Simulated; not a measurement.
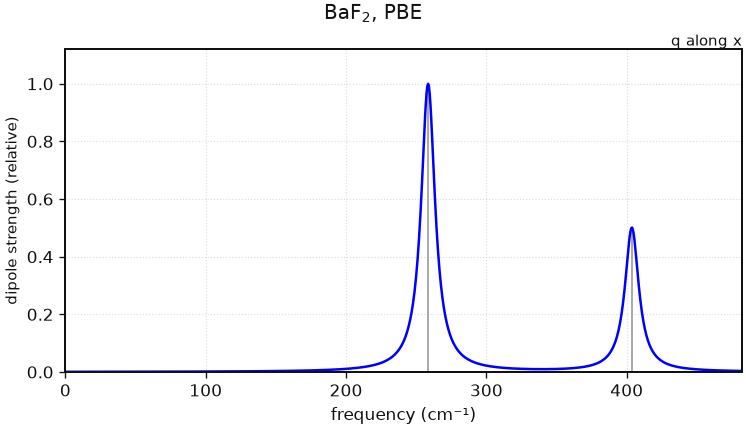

The plot gives the computed polar optical modes, transverse and longitudinal, approaching the zone centre along x for BaF₂, space group Fm-3m (No. 225). Lines are broadened by Lorentzians of 12 cm⁻¹ full width; the spectrum is scaled to its strongest line.

Structure:
```
Ba F
1.0
     0.00000    2.93228    2.93228
     2.93228    0.00000    2.93228
     2.93228    2.93228    0.00000
Ba F
1 2
Direct
  0.00000 0.00000 0.00000
  0.25000 0.25000 0.25000
  0.75000 0.75000 0.75000
```

How it was computed, with an electronic-structure code: optical phonons of an insulator on the approach to the zone centre along x, y and z with the field of polar modes, imaginary frequencies are negative; plane waves with PAW datasets. Level: PBE, no spin polarisation.

- wave cutoff: 420 eV
- k mesh: 8×8×8
- occupations: fixed
- pressure: 16 GPa

Which of the stronger lines are transverse and which longitudinal?

The transverse (TO, twofold) lines lie at 258.5 and the longitudinal (LO) ones at 403.7 cm⁻¹, the same along x, y and z by the cubic symmetry.

Cost: the PBE phonon run behind this took 73 s of wall time on one thread of Arm Neoverse N1, with a peak memory of 0.6 GiB. Command: `dft run input.yaml --threads 1 --pin off --max-ram 1228MiB --backend cpu --events-out ev --progress --plain --runs-dir out`. The host was shared, and the program was a development build.
